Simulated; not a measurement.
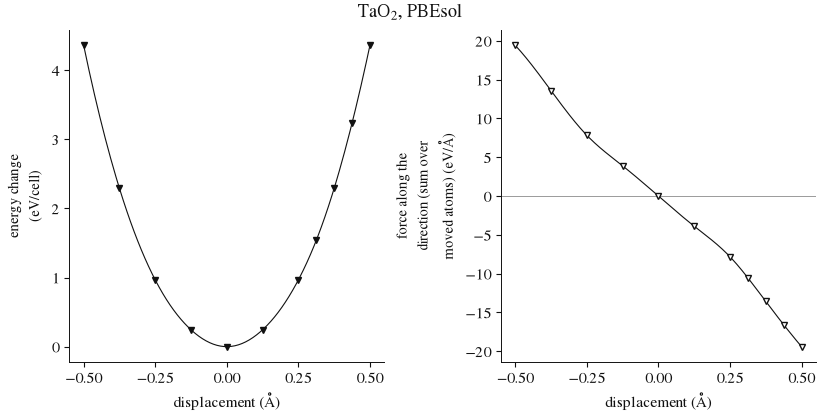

The figure shows the energy change and force along the direction (sum over moved atoms) against displacement for TaO₂, space group P4_2/mnm (No. 136).

Structure:
```
CELL_PARAMETERS angstrom
4.95094 0.00000 0.00000
0.00000 4.95094 0.00000
0.00000 0.00000 2.85082
ATOMIC_POSITIONS crystal
Ta 0.00000 0.00000 0.50000
Ta 0.50000 0.50000 0.00000
O 0.71344 0.28656 0.50000
O 0.28656 0.71344 0.50000
O 0.21344 0.21344 0.00000
O 0.78656 0.78656 0.00000
```

How it was computed, with an electronic-structure code: all atoms of one element of a crystal moved along a line, all else fixed, by plane-wave density functional theory with PAW datasets, free energies less that of the undisturbed cell; scalar-relativistic. Level: PBEsol, no spin polarisation.

wave cutoff 420 eV; k mesh 10×10×16; occupations Gaussian; smearing width 0.15 eV; k shift (0, 0, 0) (mesh steps); start relaxed; moved element O; direction (1, 0, 0) (Cartesian unit vector).

The points at displacement −0.375, −0.125, 0.25 and 0.5 follow from computed ones by symmetry.

Q: Does the undistorted structure sit at the bottom of the curve?

A: Yes: the energy rises on both sides of the starting structure, which is therefore a minimum along this path.

Q: Read off the course of the force along the direction (sum over moved atoms).

A: It falls from 19.4 eV/Å at displacement −0.5000 Å to −19.4 eV/Å at 0.5000 Å, and changes sign near 0.00 Å.

Time and hardware: 7 of the runs behind this (PBEsol single point; inputs of 6 atoms) needed 2.8 to 40 s of wall time each (median 29 s), on 1 to 2 threads of AMD EPYC 9R45 (Zen 5) or Intel Xeon 6975P-C (Granite Rapids). Launch command of the longest: `dft run input.yaml --threads 1 --pin off --max-ram 2560MiB --backend cpu --events-out ev --progress --plain --runs-dir out`. The hosts were shared with other jobs. The program was a development build.
